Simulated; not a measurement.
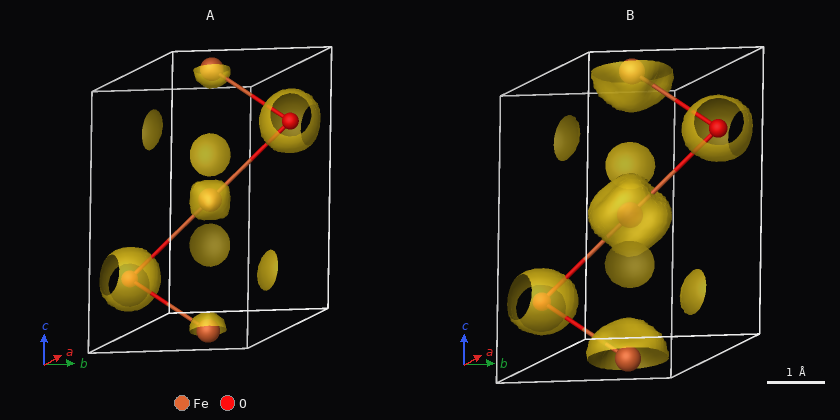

FeO: densities of the states in two energy windows, as isosurfaces (each at a level of its own) in the conventional cell.

Space group P-1; the calculation finds a residual pressure of about −13 GPa at this fixed cell; spin-polarised. It comes out metallic at this level (no Hubbard term), which in such compounds can be an artefact. Net moment 0.1 μB in the 4-atom cell of the calculation; not all magnetic orders were tried. So large a residual pressure suggests that the database cell is idealised or belongs to other conditions. The cell comes from a database of computed structures, not from a measurement.

All numbers below come from DFT PBE, scalar-relativistic, plane waves, PAW.

The plotted fields are those of the smooth pseudo-waves, so they aren't physical inside the PAW spheres.

**The windows, about the Fermi level, are −7.9 to −5.3 eV and −5.3 to −2.6 eV. Which panel shows which?**

Panel A: −7.9 to −5.3 eV, the lower third of the occupied valence band, mainly O 2p (65 %) and Fe 3d (25 %).
Panel B: −5.3 to −2.6 eV, the middle third of the occupied valence band, mainly Fe 3d (60 %) and O 2p (40 %).
The characters are Löwdin shares on a minimal set of atomic orbitals.

Of two timed runs behind this (inputs of 4 atoms), the shorter took 22 s of wall time and the longer 2.1 min, on 2 threads of Intel Xeon Platinum 8259CL (Skylake/Cascade Lake). Launch command: `dft run input.yaml --threads 2 --pin off --max-ram 4096MiB --backend cpu --events-out ev --progress --plain --runs-dir out`. The hosts were shared, and the program was a development build.
